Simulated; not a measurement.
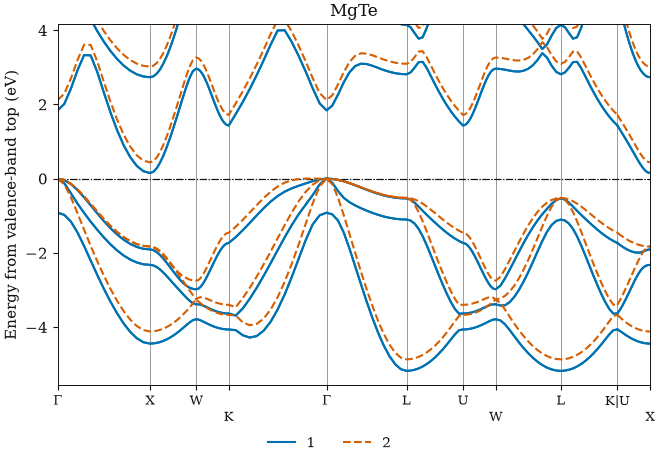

Band structures of rocksalt MgTe, space group Fm-3m, 2 atoms in the primitive cell (cubic a = 5.945 Å), by two methods on the same cell. Each is counted from its own valence-band top.

Q: Which curve is which? The methods: PBEsol, PBEsol+SOC.

A: 1 is PBEsol+SOC; 2 is PBEsol. PBEsol+SOC gives a gap of 0.15 eV along the path and PBEsol gives a gap of 0.44 eV along the path. Spin-orbit coupling splits levels that are degenerate without it.

Settings. PBEsol+SOC: built-in PAW, spin-orbit coupling, no magnetisation, 6×6×6 k mesh, 420 eV cutoff, Fermi-Dirac smearing of 0.05 eV. PBEsol: built-in PAW, no spin polarisation, no spin-orbit coupling, 8×8×8 k mesh, 420 eV cutoff, Fermi-Dirac smearing of 0.05 eV.

The PAW data sets were made with another functional. LDA, GGA and most meta-GGA functionals understate gaps. The usual form of MgTe is wurtzite or NiAs-type.

Time and hardware: of two timed runs behind this (inputs of 2 atoms), the shorter took 0.88 s of wall time and the longer 23 s, on 2 threads of AMD EPYC 9R45 (Zen 5) or Arm Neoverse V2. The hosts were shared, so the times are rough. The program was a development build.
